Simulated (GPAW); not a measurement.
# Ru (Ruthenium) (P6_3/mmc) in GPAW: notebook

One crystal, Ru (Ruthenium), is run at these levels: BLYP+D3, r2SCAN+D3(BJ), RPBE+D3(BJ); tasks: relaxation of cell and atoms.

Program: GPAW 26.7.0. These are calculated values, not measurements. Logs are shortened: lines on timing, memory, paths and dates and some standing lists are left out, and cuts for length are marked. The log counts tension as positive stress, the text compression.

## (1) The crystal as given

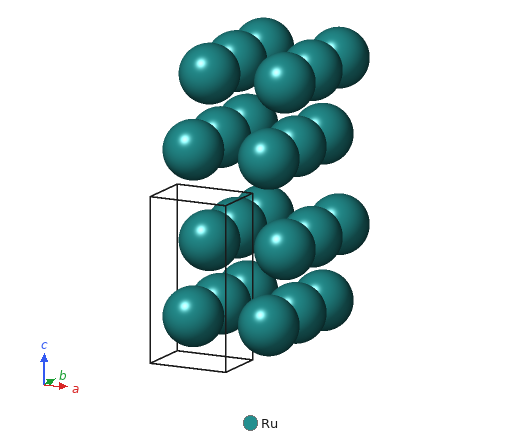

The structure, seen slightly off an axis (ruthenium teal).

## (2) Relaxation of cell and atoms, BLYP+D3, target pressure 2 GPa, at which the enthalpy is minimised

Contents of run.py:

```python
from ase.calculators.mixing import SumCalculator
from ase.filters import FrechetCellFilter
from ase.io import read, write
from ase.optimize import BFGS
from ase.units import GPa
from dftd3.ase import DFTD3
from gpaw import GPAW, PW, setup_paths

setup_paths.insert(0, '.')

atoms = read('POSCAR')

calc = GPAW(mode=PW(600),
            xc='BLYP',
            kpts={'size': (8, 8, 5), 'gamma': True},
            occupations={'name': 'fermi-dirac', 'width': 0.05},
            nbands=29,
            convergence={'density': 1e-05, 'energy': 1e-05},
            eigensolver='davidson',
            maxiter=150,
            txt='gpaw.txt')
atoms.calc = SumCalculator([calc, DFTD3(method='blyp', damping='d3zero')])
opt = BFGS(FrechetCellFilter(atoms, scalar_pressure=2 * GPa), trajectory='relax.traj', logfile='-')
done = opt.run(fmax=0.02, steps=100)
calc.write('gs.gpw')
write('result.traj', atoms)
print('Converged:', done)
print('Cell:', atoms.cell.cellpar().round(4))
print('Volume:', round(atoms.get_volume(), 4))
print(atoms.get_scaled_positions().round(5))
```

Contents of POSCAR:

```
Ru
1.0
    2.7058000000      0.0000000000      0.0000000000
   -1.3529000000      2.3432915376      0.0000000000
    0.0000000000      0.0000000000      4.2819000000
Ru
2
Direct
    0.6666666667      0.3333333333      0.7500000000
    0.3333333333      0.6666666667      0.2500000000
```

Potentials or basis: PAW data sets generated in the run's folder for this functional, pw.

Command:

```console
$ gpaw-setup -f BLYP Ru
$ OMP_NUM_THREADS=1 python run.py
```

gpaw.txt:

```text
__  _  _
 | _ |_)|_||  |
 |__||  | ||/\| - 26.7.0

Input parameters:
  mode=PW(ecut=600.0),
  convergence={'density': 1e-05, 'energy': 1e-05},
  eigensolver=Davidson(niter=2),
  kpts=MonkhorstPack(size=(8, 8, 5), gamma=True),
  maxiter=150,
  nbands=29,
  occupations=Occupations(name='fermi-dirac', width=0.05),
  xc=XC(name='BLYP')

Diagonalizing LCAO Hamiltonian
Converting LCAO to pw mode

          Ru

        Ru

Atoms  # Å, Bohr magnetons
|   | symbol |         x |        y |        z |    initial magnetic moments |
|---|--------|-----------|----------|----------|-----------------------------|
| 0 |     Ru |  1.352900 | 0.781097 | 3.211425 | ( 0.0000,  0.0000,  0.0000) |
| 1 |     Ru | -0.000000 | 1.562194 | 1.070475 | ( 0.0000,  0.0000,  0.0000) |

Unit cell  # Å
| periodic |         x |        y |        z |  lengths |     angles |
|----------|-----------|----------|----------|----------|------------|
|      yes |  2.705800 | 0.000000 | 0.000000 | 2.705800 |  90.000000 |
|      yes | -1.352900 | 2.343292 | 0.000000 | 2.705800 |  90.000000 |
|      yes |  0.000000 | 0.000000 | 4.281900 | 4.281900 | 120.000000 |

Number of symmetries: 12
Symmetry operations  # r_c * U_cc + t_c -> r_c
|    | kind |            matrix            |
|----|------|------------------------------|
|  0 |  σ   |  1, 1, 0,  0,-1, 0,  0, 0, 1 |
|  1 |  S6  |  1, 1, 0, -1, 0, 0,  0, 0,-1 |
|  2 |  E   |  1, 0, 0,  0, 1, 0,  0, 0, 1 |
|  3 |  C2  |  1, 0, 0, -1,-1, 0,  0, 0,-1 |
|  4 |  C2  |  0, 1, 0,  1, 0, 0,  0, 0,-1 |
|  5 |  C3  |  0, 1, 0, -1,-1, 0,  0, 0, 1 |
|  6 |  S6  |  0,-1, 0,  1, 1, 0,  0, 0,-1 |
|  7 |  σ   |  0,-1, 0, -1, 0, 0,  0, 0, 1 |
|  8 |  σ   | -1, 0, 0,  1, 1, 0,  0, 0, 1 |
|  9 |  i   | -1, 0, 0,  0,-1, 0,  0, 0,-1 |
| 10 |  C3  | -1,-1, 0,  1, 0, 0,  0, 0, 1 |
| 11 |  C2  | -1,-1, 0,  0, 1, 0,  0, 0,-1 |
[... 99 lines left out ...]
xc functional:
  name: BLYP with 2 nearest neighbor stencil

convergence criteria:
- Maximum integral of absolute [dens]ity change: 1e-05 electrons / valence electron
- Maximum [total energy] change in last 3 cyles: 1e-05 eV / valence electron
- Maximum integral of absolute [eigenst]ate change: 4e-08 eV^2 / valence electron
maximum number of iterations: 150

SCF iterations
|iter     | |      energy | eigst |  dens |
|---------|-|-------------|-------|-------|
|iter:   1| |  -17.703539 | +0.14 |       |
|iter:   2| |  -17.452076 | -1.99 | -1.14 |
|iter:   3| |  -16.467604 | -1.49 | -1.18 |
|iter:   4| |  -16.392950 | -3.02 | -1.81 |
|iter:   5| |  -16.388096 | -3.48 | -2.32 |
|iter:   6| |  -16.388173 | -5.29 | -3.38 |
|iter:   7| |  -16.388186c| -6.37 | -3.78 |
|iter:   8| |  -16.388187c| -7.11 | -4.10 |
|iter:   9| |  -16.388187c| -8.47c| -4.90 |
|iter:  10| |  -16.388187c| -9.92c| -5.41c|

Converged in 10 steps
Energy contributions relative to reference atoms: (reference = -246520.391568)

Energy contributions:
  Kinetic:           8.164194
  Coulomb:         -13.481003
  Zero:             -0.530956
  External:          0.000000
  Xc:              -10.535909
  Entropy:          -0.009027
  Spinorbit:         0.000000
  ----------------------------
  Free energy:     -16.392701
  Extrapolated:    -16.388187

dipole moment: (0.000000, 0.000000, 0.000001)  # |e|*Ang

Fermi level: 13.948
Eigenvalues  # (at kpt = [0.000, 0.000, 0.000])
| band index |      eig [eV] | occ [0-2] |
|------------|---------------|-----------|
|          0 |       -59.131 |     2.000 |
|        ... |               |           |
|          9 |         7.876 |     2.000 |
|         10 |        11.367 |     2.000 |
|         11 |        11.367 |     2.000 |
|         12 |        11.526 |     2.000 |
|         13 |        12.030 |     2.000 |
|         14 |        12.030 |     2.000 |
[... 13 lines left out ...]
No gap
No difference between direct/indirect transitions

Stress tensor  # eV/Ang^3
|         x |         y |         z |
|-----------|-----------|-----------|
| -0.104003 | -0.000000 |  0.000000 |
| -0.000000 | -0.104003 |  0.000000 |
|  0.000000 |  0.000000 | -0.097357 |

Forces  # eV/Ang
|        x |        y |        z |
|----------|----------|----------|
| -0.00000 | -0.00000 |  0.00004 |  # Ru   0
|  0.00000 |  0.00000 | -0.00004 |  # Ru   1

Interpolating wave functions to new cell

          Ru

        Ru

Atoms  # Å, Bohr magnetons
|   | symbol |         x |        y |        z |    initial magnetic moments |
|---|--------|-----------|----------|----------|-----------------------------|
| 0 |     Ru |  1.351052 | 0.780030 | 3.204368 | ( 0.0000,  0.0000,  0.0000) |
| 1 |     Ru | -0.000000 | 1.560061 | 1.068122 | ( 0.0000,  0.0000,  0.0000) |

Unit cell  # Å
| periodic |         x |         y |         z |  lengths |     angles |
|----------|-----------|-----------|-----------|----------|------------|
|      yes |  2.702104 | -0.000000 |  0.000000 | 2.702104 |  90.000000 |
|      yes | -1.351052 |  2.340091 | -0.000000 | 2.702104 |  90.000000 |
|      yes |  0.000000 | -0.000000 |  4.272489 | 4.272489 | 120.000000 |

Number of symmetries: 12
Symmetry operations  # r_c * U_cc + t_c -> r_c
|    | kind |            matrix            |
|----|------|------------------------------|
|  0 |  σ   |  1, 1, 0,  0,-1, 0,  0, 0, 1 |
|  1 |  S6  |  1, 1, 0, -1, 0, 0,  0, 0,-1 |
|  2 |  E   |  1, 0, 0,  0, 1, 0,  0, 0, 1 |
|  3 |  C2  |  1, 0, 0, -1,-1, 0,  0, 0,-1 |
|  4 |  C2  |  0, 1, 0,  1, 0, 0,  0, 0,-1 |
|  5 |  C3  |  0, 1, 0, -1,-1, 0,  0, 0, 1 |
|  6 |  S6  |  0,-1, 0,  1, 1, 0,  0, 0,-1 |
|  7 |  σ   |  0,-1, 0, -1, 0, 0,  0, 0, 1 |
|  8 |  σ   | -1, 0, 0,  1, 1, 0,  0, 0, 1 |
|  9 |  i   | -1, 0, 0,  0,-1, 0,  0, 0,-1 |
| 10 |  C3  | -1,-1, 0,  1, 0, 0,  0, 0, 1 |
| 11 |  C2  | -1,-1, 0,  0, 1, 0,  0, 0,-1 |
[... 99 lines left out ...]
xc functional:
  name: BLYP with 2 nearest neighbor stencil

convergence criteria:
- Maximum integral of absolute [dens]ity change: 1e-05 electrons / valence electron
- Maximum [total energy] change in last 3 cyles: 1e-05 eV / valence electron
- Maximum integral of absolute [eigenst]ate change: 4e-08 eV^2 / valence electron
maximum number of iterations: 150

SCF iterations
|iter     | |      energy | eigst |  dens |
|---------|-|-------------|-------|-------|
|iter:   1| |  -16.375359 |       |       |
|iter:   2| |  -16.374931 | -5.83 | -2.54 |
|iter:   3| |  -16.373571 | -4.49 | -2.59 |
|iter:   4| |  -16.373625 | -6.53 | -3.46 |
|iter:   5| |  -16.373657c| -6.34 | -3.73 |
|iter:   6| |  -16.373658c| -8.24c| -4.75 |
|iter:   7| |  -16.373658c| -8.83c| -4.87 |
|iter:   8| |  -16.373658c|-10.10c| -5.70c|

Converged in 8 steps
Energy contributions relative to reference atoms: (reference = -246520.391568)

Energy contributions:
  Kinetic:           9.257010
  Coulomb:         -14.383022
  Zero:             -0.536289
  External:          0.000000
  Xc:              -10.706904
  Entropy:          -0.008906
  Spinorbit:         0.000000
  ----------------------------
  Free energy:     -16.378111
  Extrapolated:    -16.373658

dipole moment: (0.000000, 0.000000, 0.000001)  # |e|*Ang

Fermi level: 14.042
Eigenvalues  # (at kpt = [0.000, 0.000, 0.000])
| band index |      eig [eV] | occ [0-2] |
|------------|---------------|-----------|
|          0 |       -59.048 |     2.000 |
|        ... |               |           |
|          9 |         7.931 |     2.000 |
|         10 |        11.440 |     2.000 |
|         11 |        11.440 |     2.000 |
|         12 |        11.609 |     2.000 |
|         13 |        12.110 |     2.000 |
|         14 |        12.110 |     2.000 |
[... 13 lines left out ...]
No gap
No difference between direct/indirect transitions

Stress tensor  # eV/Ang^3
|         x |         y |         z |
|-----------|-----------|-----------|
| -0.113750 | -0.000000 |  0.000000 |
| -0.000000 | -0.113750 | -0.000000 |
|  0.000000 |  0.000000 | -0.110229 |

Forces  # eV/Ang
|       x |        y |        z |
|---------|----------|----------|
| 0.00000 |  0.00000 | -0.00008 |  # Ru   0
| 0.00000 | -0.00000 |  0.00008 |  # Ru   1

Interpolating wave functions to new cell

          Ru

        Ru

Atoms  # Å, Bohr magnetons
|   | symbol |         x |        y |        z |    initial magnetic moments |
|---|--------|-----------|----------|----------|-----------------------------|
| 0 |     Ru |  1.349755 | 0.779281 | 3.198265 | ( 0.0000,  0.0000,  0.0000) |
| 1 |     Ru | -0.000000 | 1.558563 | 1.066090 | ( 0.0000,  0.0000,  0.0000) |

Unit cell  # Å
| periodic |         x |         y |         z |  lengths |     angles |
|----------|-----------|-----------|-----------|----------|------------|
|      yes |  2.699510 | -0.000000 | -0.000000 | 2.699510 |  90.000000 |
|      yes | -1.349755 |  2.337844 | -0.000000 | 2.699510 |  90.000000 |
|      yes | -0.000000 | -0.000000 |  4.264355 | 4.264355 | 120.000000 |

Number of symmetries: 12
Symmetry operations  # r_c * U_cc + t_c -> r_c
|    | kind |            matrix            |
|----|------|------------------------------|
|  0 |  σ   |  1, 1, 0,  0,-1, 0,  0, 0, 1 |
|  1 |  S6  |  1, 1, 0, -1, 0, 0,  0, 0,-1 |
|  2 |  E   |  1, 0, 0,  0, 1, 0,  0, 0, 1 |
|  3 |  C2  |  1, 0, 0, -1,-1, 0,  0, 0,-1 |
|  4 |  C2  |  0, 1, 0,  1, 0, 0,  0, 0,-1 |
|  5 |  C3  |  0, 1, 0, -1,-1, 0,  0, 0, 1 |
|  6 |  S6  |  0,-1, 0,  1, 1, 0,  0, 0,-1 |
|  7 |  σ   |  0,-1, 0, -1, 0, 0,  0, 0, 1 |
|  8 |  σ   | -1, 0, 0,  1, 1, 0,  0, 0, 1 |
|  9 |  i   | -1, 0, 0,  0,-1, 0,  0, 0,-1 |
| 10 |  C3  | -1,-1, 0,  1, 0, 0,  0, 0, 1 |
| 11 |  C2  | -1,-1, 0,  0, 1, 0,  0, 0,-1 |
[... 99 lines left out ...]
xc functional:
  name: BLYP with 2 nearest neighbor stencil

convergence criteria:
- Maximum integral of absolute [dens]ity change: 1e-05 electrons / valence electron
- Maximum [total energy] change in last 3 cyles: 1e-05 eV / valence electron
- Maximum integral of absolute [eigenst]ate change: 4e-08 eV^2 / valence electron
maximum number of iterations: 150

SCF iterations
|iter     | |      energy | eigst |  dens |
|---------|-|-------------|-------|-------|
|iter:   1| |  -16.362418 |       |       |
|iter:   2| |  -16.362167 | -6.05 | -2.65 |
|iter:   3| |  -16.361364 | -4.68 | -2.70 |
|iter:   4| |  -16.361389 | -6.58 | -3.51 |
|iter:   5| |  -16.361408c| -6.54 | -3.80 |
|iter:   6| |  -16.361409c| -8.34c| -4.82 |
|iter:   7| |  -16.361409c| -9.03c| -4.97 |
|iter:   8| |  -16.361409c|-10.11c| -5.65c|

Converged in 8 steps
Energy contributions relative to reference atoms: (reference = -246520.391568)

Energy contributions:
  Kinetic:          10.120260
  Coulomb:         -15.095331
  Zero:             -0.540684
  External:          0.000000
  Xc:              -10.841257
  Entropy:          -0.008792
  Spinorbit:         0.000000
  ----------------------------
  Free energy:     -16.365804
  Extrapolated:    -16.361409

dipole moment: (0.000000, 0.000000, 0.000001)  # |e|*Ang

Fermi level: 14.116
Eigenvalues  # (at kpt = [0.000, 0.000, 0.000])
| band index |      eig [eV] | occ [0-2] |
|------------|---------------|-----------|
|          0 |       -58.984 |     2.000 |
|        ... |               |           |
|          9 |         7.973 |     2.000 |
|         10 |        11.496 |     2.000 |
|         11 |        11.496 |     2.000 |
|         12 |        11.677 |     2.000 |
|         13 |        12.173 |     2.000 |
|         14 |        12.173 |     2.000 |
[... 13 lines left out ...]
No gap
No difference between direct/indirect transitions

Stress tensor  # eV/Ang^3
|         x |         y |         z |
|-----------|-----------|-----------|
| -0.121178 | -0.000000 | -0.000000 |
| -0.000000 | -0.121178 | -0.000000 |
| -0.000000 | -0.000000 | -0.121091 |

Forces  # eV/Ang
|        x |        y |        z |
|----------|----------|----------|
| -0.00000 |  0.00000 |  0.00000 |  # Ru   0
|  0.00000 | -0.00000 | -0.00000 |  # Ru   1

# Writing to gs.gpw (mode='')
```

Run time: 28 s. Hardware: 1 thread of AMD EPYC 7B13 (Zen 3), shared host; peak memory 0.18 GiB.

Results:

| Property | Result |
| --- | --- |
| Free energy | -18.5452 eV |
| Relaxed volume | 13.46 Å³/atom |
| Relaxed cell | a = 2.700 Å, b = 2.700 Å, c = 4.264 Å, α = 90.00°, β = 90.00°, γ = 120.00° |
| Space group after relaxing | P6_3/mmc (No. 194) |
| Energy change on relaxing (the enthalpy is what falls) | +0.6 meV/atom |
| Ionic steps | 3 |
| Pressure after relaxing | 2.1 GPa |
| Band gap on the k mesh | none (metal or under the smearing width) |
| Dispersion energy per atom | -1.090 eV |

Stress tensor (GPa, compression positive):
```
2.16 0.00 0.00
0.00 2.16 0.00
0.00 0.00 1.84
```

The path:
```
step  energy change (eV)  largest force (eV/Å)  pressure (GPa)  volume (Å³)
   1              0.0000                0.0000           -0.72        27.15
   2              0.0002                0.0001            0.83        27.02
   3              0.0013                0.0000            2.05        26.91
```

Final structure:
```
Ru
1.0
     2.69951    0.00000    0.00000
    -1.34975    2.33784    0.00000
     0.00000    0.00000    4.26435
Ru
2
Direct
  0.66667 0.33333 0.75000
  0.33333 0.66667 0.25000
```

Caveat: later steps reuse the first step's grids. Zero-point motion and thermal expansion aren't in these numbers.

(Continued in part 2 of 2.)
